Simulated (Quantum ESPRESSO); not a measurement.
Electronic-structure run of MoS$_{2}$ (part 2 of 2)

The same run, continued: MoS$_{2}$ (3 atoms in the cell); Kohn-Sham DFT of a periodic cell, PBE, spin-orbit coupling, PseudoDojo 0.4 FR PBE standard, no spin polarisation (Quantum ESPRESSO 7.5); cutoff 1088.45 eV, 9×9×4 k-mesh, fermi-dirac of 0.05 eV. The structure derives from a Materials Project entry.

Geometry of the input (Å; fractional positions):
```
3.2275  0.0000  0.0000
-1.6137  2.7951  0.0000
0.0000  0.0000  6.3125
Mo 0.0000  0.0000  0.5000
S  0.6667  0.3333  0.7447
S  0.3333  0.6667  0.2553
```

The program's output, continued
```
          k = 0.0000 0.5049 0.0000 (  4623 PWs)   bands (ev):

   -51.5285 -51.5285 -27.3639 -27.3639 -24.9561 -24.9561 -24.7952 -24.7952
    -3.3316  -3.3316  -2.8443  -2.8443   4.4743   4.4743   4.9442   4.9442
     5.5622   5.5622   6.3023   6.3023   7.5146   7.5146   8.2358   8.2358
     8.6613   8.6613  10.9994  10.9994  11.1987  11.1987  13.6349  13.6349
    13.8517  13.8517  16.8654  16.8654  17.2548  17.2548  18.0942  18.0943

          k = 0.0000 0.5049 0.1677 (  4644 PWs)   bands (ev):

   -51.5285 -51.5285 -27.3639 -27.3639 -24.9561 -24.9561 -24.7952 -24.7952
    -3.2363  -3.2363  -2.9553  -2.9553   4.4761   4.4761   5.0816   5.0816
     5.6095   5.6095   6.2947   6.2947   7.2071   7.2071   8.2439   8.2439
     8.7879   8.7879  10.9966  10.9966  11.0873  11.0873  13.5932  13.5932
    14.0993  14.0993  16.6485  16.6485  17.5023  17.5023  17.9838  17.9838

          k = 0.0000 0.5049-0.3353 (  4658 PWs)   bands (ev):

   -51.5285 -51.5285 -27.3639 -27.3639 -24.9561 -24.9561 -24.7952 -24.7952
    -3.2799  -3.2799  -2.8986  -2.8986   4.3014   4.3014   4.8674   4.8674
     5.9376   5.9376   6.2648   6.2648   7.4883   7.4883   8.3098   8.3098
     8.6349   8.6349  11.0669  11.0669  11.3794  11.3794  13.3920  13.3920
    13.4292  13.4292  16.2818  16.2818  16.8940  16.8940  18.4867  18.4868

          k = 0.0000 0.6732 0.0000 (  4651 PWs)   bands (ev):

   -51.5216 -51.5216 -27.3878 -27.3878 -25.0058 -25.0058 -24.7935 -24.7935
    -3.0668  -3.0668  -2.4685  -2.4685   3.5488   3.5488   5.0917   5.0917
     5.7009   5.7009   6.1371   6.1371   6.9997   6.9997   8.4142   8.4142
     8.5163   8.5163  11.1194  11.1194  11.8162  11.8162  13.8094  13.8094
    14.0741  14.0741  15.9602  15.9602  16.9815  16.9815  18.2885  18.2885

          k = 0.0000 0.6732 0.1677 (  4637 PWs)   bands (ev):

   -51.5216 -51.5216 -27.3878 -27.3878 -25.0058 -25.0058 -24.7936 -24.7936
    -3.0711  -3.0711  -2.4630  -2.4630   3.5699   3.5699   5.1131   5.1131
     5.5917   5.5917   6.1155   6.1155   7.0792   7.0792   8.4622   8.4622
     8.5174   8.5174  11.1262  11.1262  11.7287  11.7287  13.6747  13.6747
    14.6875  14.6875  15.5332  15.5332  16.6119  16.6119  17.5350  17.5350

          k = 0.0000 0.6732-0.3353 (  4644 PWs)   bands (ev):

   -51.5216 -51.5216 -27.3878 -27.3878 -25.0058 -25.0058 -24.7936 -24.7936
    -3.1215  -3.1215  -2.3914  -2.3914   3.5409   3.5409   4.8298   4.8298
     5.6709   5.6709   6.0876   6.0876   7.6468   7.6468   8.2453   8.2453
     8.5580   8.5580  11.1297  11.1297  11.8312  11.8312  13.4983  13.4983
    14.5417  14.5417  15.2027  15.2027  16.2456  16.2456  17.1837  17.1837

          k = 0.1457 0.2524 0.0000 (  4647 PWs)   bands (ev):

   -51.5419 -51.5419 -27.3195 -27.3195 -24.8550 -24.8550 -24.7985 -24.7985
    -4.0951  -4.0951  -3.0742  -3.0742   4.2309   4.2309   5.3268   5.3268
     6.2892   6.2892   7.3057   7.3057   7.6389   7.6389   8.7668   8.7668
     9.2139   9.2139  10.5264  10.5264  10.6693  10.6693  12.9955  12.9955
    13.2100  13.2100  17.7032  17.7032  18.3023  18.3023  19.0454  19.0456

          k = 0.1457 0.2524 0.1677 (  4648 PWs)   bands (ev):

   -51.5419 -51.5419 -27.3195 -27.3195 -24.8550 -24.8550 -24.7985 -24.7985
    -4.0195  -4.0195  -3.1812  -3.1812   4.4676   4.4676   5.2576   5.2576
     6.2740   6.2740   7.2952   7.2952   7.5421   7.5421   8.3297   8.3297
     9.5097   9.5097  10.4987  10.4987  10.9492  10.9492  12.9648  12.9648
    13.0451  13.0451  17.8647  17.8647  18.3934  18.3934  19.0455  19.0456

          k = 0.1457 0.2524-0.3353 (  4656 PWs)   bands (ev):

   -51.5419 -51.5419 -27.3195 -27.3195 -24.8551 -24.8551 -24.7985 -24.7985
    -3.9198  -3.9198  -3.3116  -3.3116   4.9248   4.9248   4.9782   4.9782
     6.2585   6.2585   7.2946   7.2946   7.3886   7.3886   8.1007   8.1007
     9.6310   9.6310  10.5169  10.5169  11.2291  11.2291  12.7471  12.7471
    13.0286  13.0286  18.0150  18.0150  18.4784  18.4785  19.0828  19.0835

          k = 0.1457 0.4207 0.0000 (  4643 PWs)   bands (ev):

   -51.5319 -51.5319 -27.3518 -27.3518 -24.9265 -24.9265 -24.8008 -24.8008
    -3.5120  -3.5120  -2.9460  -2.9460   4.7840   4.7840   5.1187   5.1187
     5.4828   5.4828   6.4424   6.4424   7.2821   7.2821   8.1477   8.1477
     9.2826   9.2826  10.6198  10.6198  11.2396  11.2396  12.7815  12.7815
    13.9914  13.9914  17.9305  17.9305  18.1104  18.1104  18.3567  18.3568

          k = 0.1457 0.4207 0.1677 (  4645 PWs)   bands (ev):

   -51.5319 -51.5319 -27.3518 -27.3518 -24.9265 -24.9265 -24.8008 -24.8008
    -3.4257  -3.4257  -3.0484  -3.0484   4.7548   4.7548   5.3063   5.3063
     5.4530   5.4530   6.4627   6.4627   7.2569   7.2569   7.9015   7.9015
     9.5248   9.5248  10.3690  10.3690  11.3622  11.3622  12.8745  12.8745
    13.7922  13.7922  17.7745  17.7745  18.4176  18.4177  18.6109  18.6110

          k = 0.1457 0.4207-0.3353 (  4644 PWs)   bands (ev):

   -51.5319 -51.5319 -27.3518 -27.3518 -24.9265 -24.9265 -24.8008 -24.8008
    -3.3692  -3.3692  -3.1078  -3.1078   4.5366   4.5366   5.3610   5.3610
     5.6856   5.6856   6.4269   6.4269   7.2653   7.2653   7.9391   7.9391
     9.4653   9.4653  10.4792  10.4792  11.5834  11.5834  12.7229  12.7229
    13.3145  13.3145  17.4023  17.4023  18.0857  18.0857  18.9114  18.9114

          k = 0.1457 0.5890 0.0000 (  4637 PWs)   bands (ev):

   -51.5232 -51.5232 -27.3813 -27.3813 -24.9883 -24.9883 -24.8015 -24.8015
    -3.0478  -3.0478  -2.6630  -2.6630   4.0892   4.0892   4.8999   4.8999
     5.8395   5.8395   6.0344   6.0344   7.1870   7.1870   7.3457   7.3457
     9.4234   9.4234  10.8875  10.8875  11.6617  11.6617  13.0244  13.0244
    14.2938  14.2938  16.9982  16.9982  17.2236  17.2236  18.2416  18.2416

          k = 0.1457 0.5890 0.1677 (  4643 PWs)   bands (ev):

   -51.5232 -51.5232 -27.3813 -27.3813 -24.9883 -24.9883 -24.8016 -24.8016
    -3.0121  -3.0121  -2.7045  -2.7045   4.0970   4.0970   4.9510   4.9510
     5.8952   5.8952   5.9648   5.9648   7.1755   7.1755   7.2991   7.2991
     9.4968   9.4968  10.7192  10.7192  11.6359  11.6359  13.0849  13.0849
    14.6408  14.6408  16.3473  16.3473  17.3174  17.3174  18.3934  18.3935

          k = 0.1457 0.5890-0.3353 (  4644 PWs)   bands (ev):

   -51.5232 -51.5232 -27.3813 -27.3813 -24.9883 -24.9883 -24.8016 -24.8016
    -3.0793  -3.0793  -2.6207  -2.6207   4.0497   4.0497   4.6955   4.6955
     5.9161   5.9161   6.1346   6.1346   7.2869   7.2869   7.5476   7.5476
     9.2718   9.2718  10.8323  10.8323  11.7176  11.7176  12.9758  12.9758
    14.1562  14.1562  16.2147  16.2147  17.0872  17.0872  18.2472  18.2472

          k = 0.1457 0.7573 0.0000 (  4664 PWs)   bands (ev):

   -51.5197 -51.5197 -27.3931 -27.3931 -25.0123 -25.0123 -24.8016 -24.8016
    -2.9587  -2.9587  -2.4035  -2.4035   3.5667   3.5667   5.0904   5.0904
     5.5968   5.5968   6.1475   6.1475   7.0983   7.0983   7.2349   7.2349
     9.4355   9.4355  11.1345  11.1345  11.7937  11.7937  13.2786  13.2786
    13.9760  13.9760  16.5863  16.5863  17.0924  17.0924  18.5217  18.5218

          k = 0.1457 0.7573 0.1677 (  4641 PWs)   bands (ev):

   -51.5197 -51.5197 -27.3931 -27.3931 -25.0123 -25.0123 -24.8016 -24.8016
    -2.9880  -2.9880  -2.3654  -2.3654   3.5775   3.5775   4.9635   4.9635
     5.6192   5.6192   6.0798   6.0798   7.2224   7.2224   7.4031   7.4031
     9.3048   9.3048  11.1232  11.1232  11.7951  11.7951  13.1787  13.1787
    14.3120  14.3120  15.9926  15.9926  17.0099  17.0099  18.3317  18.3318

          k = 0.1457 0.7573-0.3353 (  4648 PWs)   bands (ev):

   -51.5197 -51.5197 -27.3931 -27.3931 -25.0123 -25.0123 -24.8016 -24.8016
    -3.0141  -3.0141  -2.3304  -2.3304   3.5814   3.5814   4.9042   4.9042
     5.5708   5.5708   6.0242   6.0242   7.2851   7.2851   7.6789   7.6789
     9.1224   9.1224  11.1233  11.1233  11.7786  11.7786  13.1154  13.1154
    14.9035  14.9035  15.3558  15.3558  16.6534  16.6534  17.7921  17.7921

          k = 0.2915 0.5049 0.0000 (  4641 PWs)   bands (ev):

   -51.5238 -51.5238 -27.3782 -27.3782 -24.9771 -24.9771 -24.8098 -24.8098
    -2.9616  -2.9616  -2.8215  -2.8215   4.5899   4.5899   4.8776   4.8776
     5.7306   5.7306   6.1532   6.1532   6.3161   6.3161   7.6062   7.6062
     9.8586   9.8586  10.6812  10.6812  11.6641  11.6641  12.3732  12.3732
    14.4247  14.4247  17.1474  17.1474  18.1987  18.1987  18.9144  18.9147

          k = 0.2915 0.5049 0.1677 (  4634 PWs)   bands (ev):

   -51.5238 -51.5238 -27.3782 -27.3782 -24.9771 -24.9771 -24.8099 -24.8099
    -2.9529  -2.9529  -2.8286  -2.8286   4.5672   4.5672   4.7300   4.7300
     5.9382   5.9382   6.1668   6.1668   6.3722   6.3722   7.5731   7.5731
     9.8744   9.8744  10.4942  10.4942  11.7034  11.7034  12.4553  12.4553
    14.2479  14.2479  17.4597  17.4597  17.6527  17.6527  19.0789  19.0790

          k = 0.2915 0.5049-0.3353 (  4640 PWs)   bands (ev):

   -51.5238 -51.5238 -27.3782 -27.3782 -24.9771 -24.9771 -24.8099 -24.8099
    -2.9430  -2.9430  -2.8369  -2.8369   4.5675   4.5675   4.5960   4.5960
     6.0737   6.0737   6.2239   6.2239   6.4377   6.4377   7.5192   7.5192
    10.0187  10.0187  10.1800  10.1800  11.7324  11.7324  12.6004  12.6004
    14.0036  14.0036  17.3097  17.3097  18.1583  18.1583  18.9241  18.9242

          k = 0.2915 0.6732 0.0000 (  4639 PWs)   bands (ev):

   -51.5185 -51.5185 -27.3954 -27.3954 -25.0093 -25.0093 -24.8163 -24.8163
    -2.7580  -2.7580  -2.5150  -2.5150   4.1093   4.1093   4.7836   4.7836
     5.7253   5.7253   6.1193   6.1193   6.2509   6.2509   7.0823   7.0823
    10.2041  10.2041  10.9811  10.9811  11.5621  11.5621  12.6146  12.6146
    13.9119  13.9119  16.4897  16.4897  18.0485  18.0485  19.2989  19.2989

          k = 0.2915 0.6732 0.1677 (  4637 PWs)   bands (ev):

   -51.5185 -51.5185 -27.3954 -27.3954 -25.0093 -25.0093 -24.8163 -24.8163
    -2.7675  -2.7675  -2.5063  -2.5063   4.1287   4.1287   4.7908   4.7908
     5.7210   5.7210   6.0847   6.0847   6.3190   6.3190   7.0604   7.0604
    10.1313  10.1313  10.7274  10.7274  11.5571  11.5571  12.7893  12.7893
    14.3092  14.3092  16.6076  16.6076  17.6948  17.6948  18.9476  18.9476

          k = 0.2915 0.6732-0.3353 (  4626 PWs)   bands (ev):

   -51.5185 -51.5185 -27.3954 -27.3954 -25.0093 -25.0093 -24.8163 -24.8163
    -2.8039  -2.8039  -2.4657  -2.4657   4.1448   4.1448   4.7166   4.7166
     5.7232   5.7232   6.0979   6.0979   6.3793   6.3793   7.1375   7.1375
     9.8629   9.8629  10.7317  10.7317  11.5196  11.5196  12.9727  12.9727
    14.4635  14.4635  16.7482  16.7482  17.5916  17.5916  18.8375  18.8376

          k = 0.4372 0.7573 0.0000 (  4647 PWs)   bands (ev):

   -51.5167 -51.5167 -27.4007 -27.4007 -25.0162 -25.0162 -24.8239 -24.8239
    -2.5625  -2.5625  -2.5323  -2.5323   4.6344   4.6344   4.6570   4.6570
     4.8249   4.8249   6.3392   6.3392   6.3474   6.3474   6.7770   6.7770
    10.8293  10.8293  10.9812  10.9812  11.0860  11.0860  13.0846  13.0846
    13.1000  13.1000  16.0981  16.0981  19.2600  19.2600  19.3637  19.3637

          k = 0.4372 0.7573 0.1677 (  4623 PWs)   bands (ev):

   -51.5167 -51.5167 -27.4007 -27.4007 -25.0162 -25.0162 -24.8239 -24.8239
    -2.5642  -2.5642  -2.5342  -2.5342   4.6412   4.6412   4.6690   4.6690
     4.9144   4.9144   6.3682   6.3682   6.3727   6.3727   6.6163   6.6163
    10.7376  10.7376  10.7836  10.7836  10.8932  10.8932  13.4577  13.4577
    13.4709  13.4709  16.6752  16.6752  18.4655  18.4655  18.5719  18.5719

          k = 0.4372 0.7573-0.3353 (  4656 PWs)   bands (ev):

   -51.5167 -51.5167 -27.4007 -27.4007 -25.0162 -25.0162 -24.8239 -24.8239
    -2.5658  -2.5658  -2.5361  -2.5361   4.6478   4.6478   4.6810   4.6810
     5.0212   5.0212   6.3976   6.3976   6.3994   6.3994   6.4419   6.4419
    10.5354  10.5354  10.6195  10.6195  10.8618  10.8618  13.8184  13.8184
    13.8293  13.8293  17.8585  17.8585  17.9896  17.9896  18.0185  18.0185

          k = 0.0000 0.1683-0.1677 (  4658 PWs)   bands (ev):

   -51.5484 -51.5484 -27.2990 -27.2990 -24.8121 -24.8121 -24.7917 -24.7917
    -4.3615  -4.3615  -3.2688  -3.2688   4.0927   4.0927   5.6924   5.6924
     6.2741   6.2741   7.7822   7.7822   8.1864   8.1864   8.6792   8.6792
     9.5321   9.5321  10.4381  10.4381  10.5171  10.5171  13.0148  13.0148
    13.3016  13.3016  16.8962  16.8962  17.7723  17.7723  19.0067  19.0068

          k = 0.0000 0.3366-0.1677 (  4656 PWs)   bands (ev):

   -51.5391 -51.5391 -27.3286 -27.3286 -24.8778 -24.8778 -24.7967 -24.7967
    -3.8815  -3.8815  -3.1148  -3.1148   4.4030   4.4030   5.3778   5.3778
     6.3166   6.3166   6.3945   6.3945   8.1502   8.1502   8.2457   8.2457
     9.0507   9.0507  10.9173  10.9173  11.0512  11.0512  12.6413  12.6413
    13.2491  13.2491  17.4826  17.4826  17.6813  17.6813  18.6526  18.6526

          k = 0.0000 0.5049-0.1677 (  4644 PWs)   bands (ev):

   -51.5285 -51.5285 -27.3639 -27.3639 -24.9561 -24.9561 -24.7952 -24.7952
    -3.3575  -3.3575  -2.8051  -2.8051   4.2841   4.2841   4.7805   4.7805
     5.8624   5.8624   6.2719   6.2719   7.8925   7.8925   8.3041   8.3041
     8.4088   8.4088  11.0429  11.0429  11.5705  11.5705  13.1609  13.1609
    13.4504  13.4504  16.2238  16.2238  16.7787  16.7787  19.5272  19.5275

          k = 0.0000 0.6732-0.1677 (  4637 PWs)   bands (ev):

   -51.5216 -51.5216 -27.3878 -27.3878 -25.0058 -25.0058 -24.7936 -24.7936
    -3.1179  -3.1179  -2.3962  -2.3962   3.5280   3.5280   4.7873   4.7873
     5.8005   5.8005   6.1083   6.1083   7.5056   7.5056   8.3074   8.3074
     8.4981   8.4981  11.1222  11.1222  11.9414  11.9414  13.6281  13.6281
    13.9343  13.9343  15.4962  15.4963  16.4105  16.4105  18.1849  18.1850

          k =-0.1457 0.4207-0.1677 (  4645 PWs)   bands (ev):

   -51.5319 -51.5319 -27.3518 -27.3518 -24.9265 -24.9265 -24.8008 -24.8008
    -3.4785  -3.4785  -2.9825  -2.9825   4.5192   4.5192   5.3406   5.3406
     5.5736   5.5736   6.4149   6.4149   7.3019   7.3019   8.2129   8.2129
     9.2140   9.2140  10.6909  10.6909  11.4800  11.4800  12.5958  12.5958
    13.5412  13.5412  17.2665  17.2665  17.9675  17.9675  19.0629  19.0629

          k =-0.1457 0.5890-0.1677 (  4643 PWs)   bands (ev):

   -51.5232 -51.5232 -27.3813 -27.3813 -24.9883 -24.9883 -24.8016 -24.8016
    -3.1041  -3.1041  -2.5901  -2.5901   4.0504   4.0504   4.6377   4.6377
     5.9253   5.9253   6.1485   6.1485   7.2555   7.2555   7.6336   7.6336
     9.2029   9.2029  10.9938  10.9938  11.7820  11.7820  12.8364  12.8364
    13.9580  13.9580  16.3356  16.3356  17.2181  17.2181  18.8170  18.8170

          k =-0.2915 0.6732-0.1677 (  4637 PWs)   bands (ev):

   -51.5185 -51.5185 -27.3954 -27.3954 -25.0093 -25.0093 -24.8163 -24.8163
    -2.7966  -2.7966  -2.4722  -2.4722   4.1267   4.1267   4.7053   4.7053
     5.7269   5.7269   6.1305   6.1305   6.3306   6.3306   7.1370   7.1370
     9.9545   9.9545  10.9701  10.9701  11.5176  11.5176  12.7522  12.7522
    14.0959  14.0959  16.9122  16.9122  17.8228  17.8228  18.1969  18.1969

     the Fermi energy is    10.2102 ev

!    total energy              =    -184.82673161 Ry
     estimated scf accuracy    <          1.7E-10 Ry
     smearing contrib. (-TS)   =      -0.00065171 Ry
     internal energy E=F+TS    =    -184.82607990 Ry

     The total energy is F=E-TS. E is the sum of the following terms:
     one-electron contribution =     -95.17709033 Ry
     hartree contribution      =      57.83249215 Ry
     xc contribution           =     -33.31740440 Ry
     ewald contribution        =    -114.16407733 Ry

     convergence has been achieved in  10 iterations

     Forces acting on atoms (cartesian axes, Ry/au):

     atom    1 type  1   force =     0.00000000    0.00000000    0.00000000
     atom    2 type  2   force =     0.00000000   -0.00000000    0.01167095
     atom    3 type  2   force =     0.00000000    0.00000000   -0.01167095

     Total force =     0.016505     Total SCF correction =     0.000021

     Computing stress (Cartesian axis) and pressure

          total   stress  (Ry/bohr**3)                   (kbar)     P=       12.54
   0.00002041   0.00000000  -0.00000000            3.00        0.00       -0.00
   0.00000000   0.00002041  -0.00000000            0.00        3.00       -0.00
   0.00000000   0.00000000   0.00021486            0.00        0.00       31.61

=------------------------------------------------------------------------------=
   JOB DONE.
=------------------------------------------------------------------------------=
```

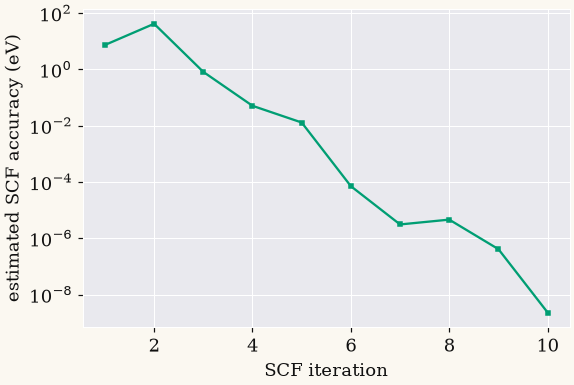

*Convergence of the self-consistent field: estimated SCF accuracy against the iteration.*

The field takes 10 iterations in all.

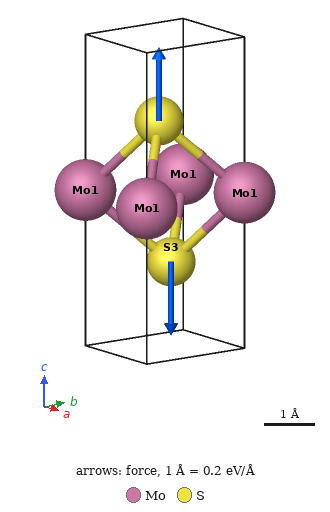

*Forces on the atoms as blue arrows (ball-and-stick view of the cell of the calculation, seen slightly off an axis; atoms are numbered from 1 in the order of the input).*

The largest act on S2, S3 (0.30 eV/Å). The geometry is not a stationary point of this energy.

The PBE band structure with spin-orbit coupling behind this (3 atoms in its input) needed 11 min (wall time) on one thread of Arm Neoverse V2. The host was shared with other jobs.
